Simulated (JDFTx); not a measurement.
Geometry relaxation of InP (part 2 of 2)

InP (4 atoms in the cell); Kohn-Sham DFT of a periodic cell, PBEsol, PseudoDojo-SR-PBEsol-0.4.1-standard, no spin polarisation (JDFTx 1.7.0 (patched build)); cutoff 952.4 eV, 6×6×3 k-mesh, fermi-dirac of 0.05 eV. The structure derives from a Materials Project entry.

Geometry of the input (Å; fractional positions):
```
4.1681  0.0000  0.0000
-2.0841  3.6097  0.0000
0.0000  0.0000  6.8400
In 0.3333  0.6667  0.0002
In 0.6667  0.3333  0.5002
P  0.3333  0.6667  0.3748
P  0.6667  0.3333  0.8748
```

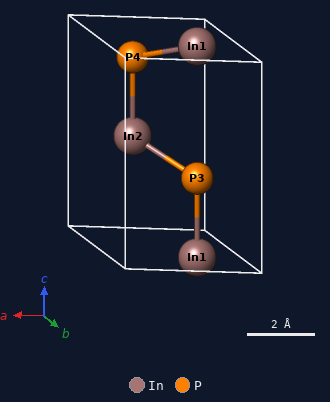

*The geometry at step 2 of the log (ball-and-stick view of the cell of the calculation, seen at an oblique angle; atoms are numbered from 1 in the order of the input).*

## What the program printed, continued
```
-------- Electronic minimization -----------
Will mix electronic density at each iteration.
	FillingsUpdate:  mu: +0.262398260  nElectrons: 36.000000
	FillingsUpdate:  mu: +0.268261895  nElectrons: 36.000000
SCF: Cycle:  0   F: -126.566917225091942   dF: -2.212e-04   |Residual|: 1.789e-03   |deigs|: 9.961e-05
	FillingsUpdate:  mu: +0.268212704  nElectrons: 36.000000
SCF: Cycle:  1   F: -126.566920813465941   dF: -3.588e-06   |Residual|: 7.630e-04   |deigs|: 3.899e-04
	FillingsUpdate:  mu: +0.268152400  nElectrons: 36.000000
SCF: Cycle:  2   F: -126.566921972492239   dF: -1.159e-06   |Residual|: 4.341e-04   |deigs|: 2.895e-04
	FillingsUpdate:  mu: +0.268146929  nElectrons: 36.000000
SCF: Cycle:  3   F: -126.566922088377183   dF: -1.159e-07   |Residual|: 2.367e-04   |deigs|: 5.281e-05
	FillingsUpdate:  mu: +0.268120052  nElectrons: 36.000000
SCF: Cycle:  4   F: -126.566922116275634   dF: -2.790e-08   |Residual|: 8.410e-05   |deigs|: 1.981e-05
	FillingsUpdate:  mu: +0.268119073  nElectrons: 36.000000
SCF: Cycle:  5   F: -126.566922124216916   dF: -7.941e-09   |Residual|: 3.888e-05   |deigs|: 1.520e-05
	FillingsUpdate:  mu: +0.268114831  nElectrons: 36.000000
SCF: Cycle:  6   F: -126.566922126914065   dF: -2.697e-09   |Residual|: 4.879e-05   |deigs|: 2.066e-05
	FillingsUpdate:  mu: +0.268115847  nElectrons: 36.000000
SCF: Cycle:  7   F: -126.566922130297399   dF: -3.383e-09   |Residual|: 2.696e-05   |deigs|: 3.200e-05
	FillingsUpdate:  mu: +0.268116333  nElectrons: 36.000000
SCF: Cycle:  8   F: -126.566922131499780   dF: -1.202e-09   |Residual|: 5.401e-06   |deigs|: 1.752e-05
	FillingsUpdate:  mu: +0.268116189  nElectrons: 36.000000
SCF: Cycle:  9   F: -126.566922131963452   dF: -4.637e-10   |Residual|: 2.390e-06   |deigs|: 9.988e-06
	FillingsUpdate:  mu: +0.268116134  nElectrons: 36.000000
SCF: Cycle: 10   F: -126.566922132408024   dF: -4.446e-10   |Residual|: 2.067e-06   |deigs|: 2.601e-05
SCF: Converged (|Delta E|<1.000000e-09 for 2 iters).

Setting wave functions to eigenvectors of Hamiltonian
# Lattice vectors:
R =
[      7.84472     -3.92236            0  ]
[            0      6.79373            0  ]
[            0            0      12.8725  ]
unit cell volume = 686.04

# Strain tensor in Cartesian coordinates:
[  -0.00404542            0            0  ]
[            0  -0.00404542            0  ]
[            0            0  -0.00411503  ]

# Stress tensor in Cartesian coordinates [Eh/a0^3]:
[  1.55339e-07            0            0  ]
[            0  1.55339e-07            0  ]
[            0            0 -1.23558e-07  ]

# Ionic positions in lattice coordinates:
ion In   0.333333333333333   0.666666666666667   0.000209075362890 1
ion In   0.666666666666667   0.333333333333333   0.500209075362890 1
ion P   0.333333333333333   0.666666666666667   0.374791924637110 1
ion P   0.666666666666667   0.333333333333333   0.874791924637110 1

# Forces in Cartesian coordinates:
force In  -0.000000000000000   0.000000000000000   0.000017688591443 1
force In   0.000000000000000  -0.000000000000000   0.000017688591443 1
force P  -0.000000000000000  -0.000000000000000  -0.000016907600692 1
force P  -0.000000000000000   0.000000000000000  -0.000016907600692 1

# Energy components:
   Eewald =      -89.3369368863929338
       EH =       36.9768778887027381
     Eloc =     -111.6039753472906142
      Enl =      -27.3814781306141413
      Exc =      -43.7473649430264970
 Exc_core =       19.8995750821911024
       KE =       88.6263816591789464
-------------------------------------
     Etot =     -126.5669206772514030
       TS =        0.0000014551566181
-------------------------------------
        F =     -126.5669221324080240

LatticeMinimize: Iter:   2  F: -126.566922132408024  |grad|_K:  3.973e-05  alpha:  1.000e+00  linmin: -4.235e-01

#--- Lowdin population analysis ---
# oxidation-state In +0.297 +0.297
# oxidation-state P -0.262 -0.262

-------- Electronic minimization -----------
Will mix electronic density at each iteration.
	FillingsUpdate:  mu: +0.268116134  nElectrons: 36.000000
	FillingsUpdate:  mu: +0.268138341  nElectrons: 36.000000
SCF: Cycle:  0   F: -126.566922128723036   dF: -3.041e-08   |Residual|: 3.405e-05   |deigs|: 1.573e-05
	FillingsUpdate:  mu: +0.268137644  nElectrons: 36.000000
SCF: Cycle:  1   F: -126.566922136638382   dF: -7.915e-09   |Residual|: 1.955e-05   |deigs|: 1.271e-05
	FillingsUpdate:  mu: +0.268136981  nElectrons: 36.000000
SCF: Cycle:  2   F: -126.566922138345419   dF: -1.707e-09   |Residual|: 5.907e-06   |deigs|: 1.261e-05
	FillingsUpdate:  mu: +0.268136943  nElectrons: 36.000000
SCF: Cycle:  3   F: -126.566922138841790   dF: -4.964e-10   |Residual|: 2.527e-06   |deigs|: 9.553e-06
	FillingsUpdate:  mu: +0.268136849  nElectrons: 36.000000
SCF: Cycle:  4   F: -126.566922139153036   dF: -3.112e-10   |Residual|: 1.320e-06   |deigs|: 3.514e-05
SCF: Converged (|Delta E|<1.000000e-09 for 2 iters).

Setting wave functions to eigenvectors of Hamiltonian
# Lattice vectors:
R =
[      7.84453     -3.92227            0  ]
[            0      6.79357            0  ]
[            0            0      12.8727  ]
unit cell volume = 686.019

# Strain tensor in Cartesian coordinates:
[  -0.00406944            0            0  ]
[            0  -0.00406944            0  ]
[            0            0  -0.00409765  ]

# Stress tensor in Cartesian coordinates [Eh/a0^3]:
[  2.16262e-07            0            0  ]
[            0  2.16262e-07            0  ]
[            0            0 -3.16716e-07  ]

# Ionic positions in lattice coordinates:
ion In   0.333333333333333   0.666666666666667   0.000231986441431 1
ion In   0.666666666666667   0.333333333333333   0.500231986441431 1
ion P   0.333333333333333   0.666666666666667   0.374769013558569 1
ion P   0.666666666666667   0.333333333333333   0.874769013558570 1

# Forces in Cartesian coordinates:
force In   0.000000000000000   0.000000000000000  -0.000030426019728 1
force In   0.000000000000000  -0.000000000000000  -0.000030426019728 1
force P   0.000000000000000  -0.000000000000000   0.000022001850131 1
force P  -0.000000000000000  -0.000000000000000   0.000022001850131 1

# Energy components:
   Eewald =      -89.3379529835544304
       EH =       36.9762960891699350
     Eloc =     -111.6024153895771320
      Enl =      -27.3814434423113084
      Exc =      -43.7473940967928456
 Exc_core =       19.8995750809562608
       KE =       88.6264140609054181
-------------------------------------
     Etot =     -126.5669206812041097
       TS =        0.0000014579489265
-------------------------------------
        F =     -126.5669221391530357

LatticeMinimize: Iter:   3  F: -126.566922139153036  |grad|_K:  6.255e-05  alpha:  1.000e+00  linmin:  1.102e-01

#--- Lowdin population analysis ---
# oxidation-state In +0.297 +0.297
# oxidation-state P -0.262 -0.262

-------- Electronic minimization -----------
Will mix electronic density at each iteration.
	FillingsUpdate:  mu: +0.268136849  nElectrons: 36.000000
	FillingsUpdate:  mu: +0.268126306  nElectrons: 36.000000
SCF: Cycle:  0   F: -126.566922136732870   dF: -1.031e-08   |Residual|: 2.369e-05   |deigs|: 2.241e-05
	FillingsUpdate:  mu: +0.268126639  nElectrons: 36.000000
SCF: Cycle:  1   F: -126.566922141633853   dF: -4.901e-09   |Residual|: 1.584e-05   |deigs|: 1.192e-05
	FillingsUpdate:  mu: +0.268127208  nElectrons: 36.000000
SCF: Cycle:  2   F: -126.566922142522898   dF: -8.890e-10   |Residual|: 4.333e-06   |deigs|: 1.156e-05
	FillingsUpdate:  mu: +0.268127208  nElectrons: 36.000000
SCF: Cycle:  3   F: -126.566922142714077   dF: -1.912e-10   |Residual|: 2.068e-06   |deigs|: 9.298e-06
SCF: Converged (|Delta E|<1.000000e-09 for 2 iters).

Setting wave functions to eigenvectors of Hamiltonian
# Lattice vectors:
R =
[      7.84459      -3.9223            0  ]
[            0      6.79362            0  ]
[            0            0      12.8727  ]
unit cell volume = 686.028

# Strain tensor in Cartesian coordinates:
[  -0.00406185            0            0  ]
[            0  -0.00406185            0  ]
[            0            0  -0.00410012  ]

# Stress tensor in Cartesian coordinates [Eh/a0^3]:
[  1.58562e-07            0            0  ]
[            0  1.58562e-07            0  ]
[            0            0 -1.35338e-07  ]

# Ionic positions in lattice coordinates:
ion In   0.333333333333333   0.666666666666667   0.000216895524710 1
ion In   0.666666666666667   0.333333333333333   0.500216895524710 1
ion P   0.333333333333333   0.666666666666667   0.374784104475290 1
ion P   0.666666666666667   0.333333333333333   0.874784104475290 1

# Forces in Cartesian coordinates:
force In   0.000000000000000   0.000000000000000   0.000014377994153 1
force In  -0.000000000000000   0.000000000000000   0.000014377994153 1
force P   0.000000000000000   0.000000000000000  -0.000004278080113 1
force P   0.000000000000000   0.000000000000000  -0.000004278080113 1

# Energy components:
   Eewald =      -89.3375164197225615
       EH =       36.9765549671890810
     Eloc =     -111.6030995832773272
      Enl =      -27.3814535884346029
      Exc =      -43.7473834046855217
 Exc_core =       19.8995750816910792
       KE =       88.6264022604502770
-------------------------------------
     Etot =     -126.5669206867895582
       TS =        0.0000014559245187
-------------------------------------
        F =     -126.5669221427140769

LatticeMinimize: Iter:   4  F: -126.566922142714077  |grad|_K:  2.756e-05  alpha:  1.000e+00  linmin:  1.299e-01
LatticeMinimize: Converged (|Delta F|<1.000000e-06 for 2 iters).

#--- Lowdin population analysis ---
# oxidation-state In +0.297 +0.297
# oxidation-state P -0.262 -0.262

Dumping 'run.eigStats' ...
	eMin: -0.273666 at state 6 ( [ +0.000000 +0.500000 +0.000000 ] spin 0 )
	HOMO: +0.256006 at state 0 ( [ +0.000000 +0.000000 +0.000000 ] spin 0 )
	mu  : +0.268127
	LUMO: +0.278843 at state 0 ( [ +0.000000 +0.000000 +0.000000 ] spin 0 )
	eMax: +0.540007 at state 7 ( [ +0.000000 +0.500000 +0.333333 ] spin 0 )
	HOMO-LUMO gap: +0.022838
	Optical gap  : +0.022838 at state 0 ( [ +0.000000 +0.000000 +0.000000 ] spin 0 )
Done!
```

## Trajectory as extended XYZ (Å, eV, eV/Å), 5 frames, from step=0 to step=4
```
4
Lattice="4.1681 0.0000 0.0000 -2.0841 3.6097 0.0000 0.0000 0.0000 6.8400" Properties=species:S:1:pos:R:3:forces:R:3 step=0 energy=-3444.05826
In    0.0000    2.4065    0.0013    0.0000   0.0000   0.0000
In    2.0841    1.2032    3.4213    0.0000   0.0000   0.0000
P     0.0000    2.4065    2.5637    0.0000   0.0000  -0.0001
P     2.0841    1.2032    5.9837    0.0000   0.0000  -0.0001
4
Lattice="4.1651 0.0000 0.0000 -2.0826 3.6071 0.0000 0.0000 0.0000 6.8350" Properties=species:S:1:pos:R:3:forces:R:3 step=1 energy=-3444.05926
In    0.0000    2.4047    0.0013    0.0000   0.0000   0.0005
In    2.0826    1.2024    3.4188    0.0000   0.0000   0.0005
P     0.0000    2.4047    2.5618    0.0000   0.0000  -0.0004
P     2.0826    1.2024    5.9793    0.0000   0.0000  -0.0004
4
Lattice="4.1512 0.0000 0.0000 -2.0756 3.5951 0.0000 0.0000 0.0000 6.8118" Properties=species:S:1:pos:R:3:forces:R:3 step=2 energy=-3444.06140
In    0.0000    2.3967    0.0014    0.0000   0.0000   0.0009
In    2.0756    1.1984    3.4073    0.0000   0.0000   0.0009
P     0.0000    2.3967    2.5530    0.0000   0.0000  -0.0009
P     2.0756    1.1984    5.9589    0.0000   0.0000  -0.0009
4
Lattice="4.1511 0.0000 0.0000 -2.0756 3.5950 0.0000 0.0000 0.0000 6.8119" Properties=species:S:1:pos:R:3:forces:R:3 step=3 energy=-3444.06140
In    0.0000    2.3967    0.0016    0.0000   0.0000  -0.0016
In    2.0756    1.1983    3.4076    0.0000   0.0000  -0.0016
P     0.0000    2.3967    2.5529    0.0000   0.0000   0.0011
P     2.0756    1.1983    5.9589    0.0000   0.0000   0.0011
4
Lattice="4.1512 0.0000 0.0000 -2.0756 3.5950 0.0000 0.0000 0.0000 6.8119" Properties=species:S:1:pos:R:3:forces:R:3 step=4 energy=-3444.06140
In    0.0000    2.3967    0.0015    0.0000   0.0000   0.0007
In    2.0756    1.1983    3.4074    0.0000   0.0000   0.0007
P     0.0000    2.3967    2.5530    0.0000   0.0000  -0.0002
P     2.0756    1.1983    5.9590    0.0000   0.0000  -0.0002
```

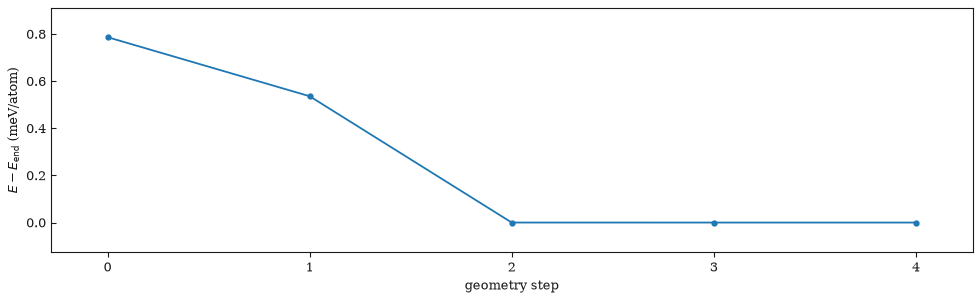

*Progress of the relaxation, step by step (steps are counted from 0).*

Over 4 geometry steps the energy falls by 0.8 meV per atom. The atoms keep their places relative to the cell (all moves are under 0.005 Å). The volume changes by −1.2 %, with a = b 4.168 → 4.151 Å (−0.4 %), c 6.840 → 6.812 Å (−0.4 %). Distances before and after: In1–P3 2.562 → 2.552 Å, In1–P4 2.555 → 2.544 Å. The space group stays P6_3mc (No. 186). (Atoms are counted from 1 in the order of the input.)

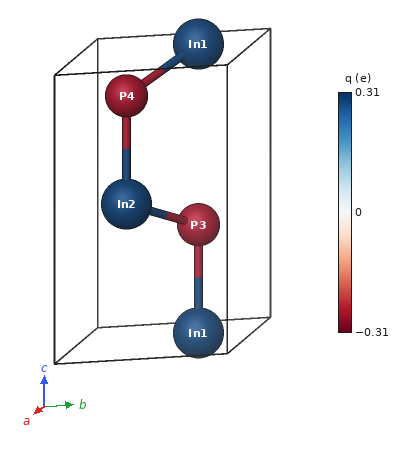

*Löwdin charges, as the colour of each atom (ball-and-stick view of the cell of the calculation, seen slightly off an axis; atoms are numbered from 1 in the order of the input).*

By element: In +0.30 and P −0.26 e.

## Results in brief

| quantity | value |
| --- | --- |
| outcome | converged |
| space group (tolerance 0.01 Å) | P6₃mc (186) |
| electrons treated | 36 |
| free energy | −3444.0614 eV |
| Fermi energy | 7.296 eV |
| gap on the k-point mesh | 0.62 eV |
| pressure | 0.00 GPa |
| final volume | 101.66 Å³ |
| largest force (length of the vector) at the end | 0.001 eV/Å |
| final cell | a = 4.151 Å, b = 4.151 Å, c = 6.812 Å, α = 90.00°, β = 90.00°, γ = 120.00° |
| hardware | 1 thread of Arm Neoverse V1, 24 GiB of memory available, shared host |
